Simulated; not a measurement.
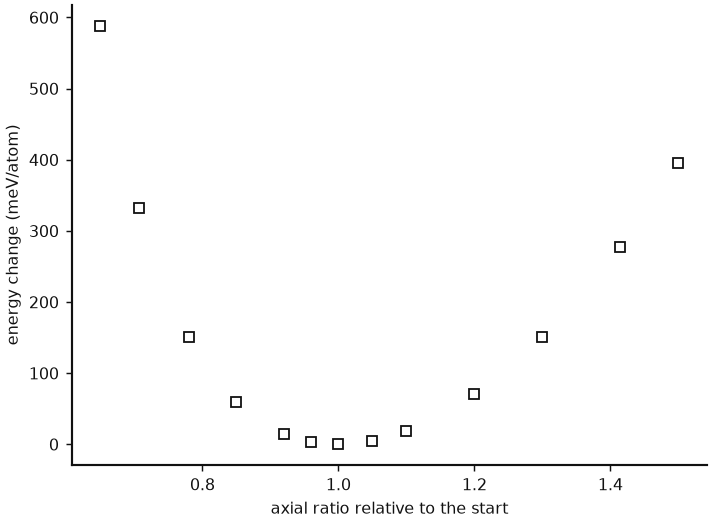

The picture above shows the energy change against relative axial ratio.

How it was computed, with an electronic-structure code: deformation of a crystal at fixed volume, lengths along the axis scaled against those across it, fractional coordinates fixed, by plane-wave density functional theory with PAW datasets, free energies less that of the undisturbed cell, pressure positive in compression; scalar-relativistic. Level: PBE, no spin polarisation.

Question: For which of these solids was it computed?
A. CsCl, Pm-3m (No. 221), 35.0 Å³/atom, path tetragonal
B. LiF, Fm-3m (No. 225), 8.2 Å³/atom, path trigonal
C. NaInO₂, R-3m (No. 166), 12.4 Å³/atom, path axial

Answer: A, CsCl: energy change from 0 meV/atom to 589 meV/atom. The others give: LiF, energy change from 0 meV/atom to 1722 meV/atom; NaInO₂, energy change from 0 meV/atom to 136 meV/atom.

For CsCl, limits of the calculation: reference crystal is not relaxed.

For LiF, limits of the calculation: reference crystal is not relaxed.

For NaInO₂, limits of the calculation: reference crystal is not relaxed; the atomic fractions, and in a volume scan the shape, are frozen while scaling, which makes layered, chain and framework solids too stiff.

Run times: 30 of the runs behind this (PBE single point; inputs of 2 to 4 atoms) took 1 to 16 s of wall time each (median 2.3 s), on one thread of Arm Neoverse V1 (where recorded). Some hosts were shared, so the times are rough. The program was a development build.
